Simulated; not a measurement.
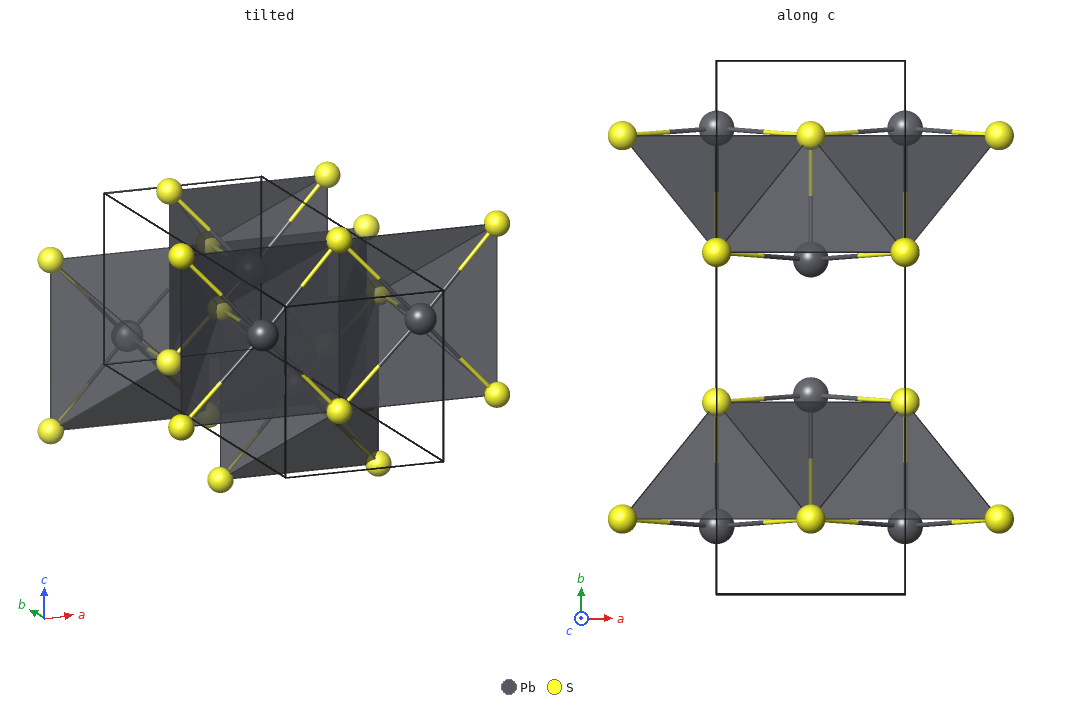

We look at a polyhedral model of the crystal slightly off an axis and along the c axis. Atoms at the boundary of the conventional unit cell (the box) are drawn once for each face, edge or corner they touch. Some atoms of the next cells are drawn as well.

PbS, space group Cmcm (No. 63), a = 4.111 Å, b = 11.634 Å, c = 4.268 Å, α = 90.00°, β = 90.00°, γ = 90.00°. Starting structure: a structure listed in the Materials Project. Earlier steps of the study may have refined or changed the cell and positions. It went into a calculation with the program.

This one geometry was computed with an electronic-structure code (DFT, plane waves, PAW) at four levels of theory: r2SCAN, PBE+D3(BJ) with spin-orbit coupling, PBE+D3(BJ) and PBEsol.

Which level gives the highest pressure at this volume, and what does that say about its equilibrium volume?

Highest: r2SCAN (1.2 GPa), which points to the largest equilibrium volume. Lowest, with the smallest volume: PBEsol (-0.9 GPa). Levels within 0.5 GPa of each other can't be told apart.

How does the band gap change with the level of theory?

PBE+D3(BJ) with spin-orbit coupling: a gap of 0.73 eV, direct; PBEsol: a gap of 0.96 eV, indirect; PBE+D3(BJ): a gap of 1.06 eV, indirect; r2SCAN: a gap of 1.38 eV, indirect.

Collect the results in a table.

| level | cutoff (eV) | k-mesh of the run's cell | gap (eV) | pressure (GPa) |
| --- | --- | --- | --- | --- |
| r2SCAN | 500 | 8×8×6 | 1.38 | 1.2 |
| PBE+D3(BJ) with spin-orbit coupling | 420 | 8×8×6 | 0.73 | -0.2 |
| PBE+D3(BJ) | 420 | 8×8×6 | 1.06 | 0.0 |
| PBEsol | 420 | 8×8×6 | 0.96 | -0.9 |

Gaps are taken on the k-mesh, the band path or extra points of each run.

Wall-clock times with 4 atoms in the input: PBE+D3(BJ) single point, 68 s; PBEsol single point, 68 s; r2SCAN single point, 1.9 min; PBE+D3(BJ) single point with spin-orbit coupling, 2.5 min. They ran on one thread of Arm Neoverse V2. Launch command: `dft run input.yaml --threads 1 --pin off --max-ram 2560MiB --backend cpu --events-out ev --progress --plain --runs-dir out`. This isn't a like-for-like benchmark. The hosts were shared with other jobs. The program was a development build.
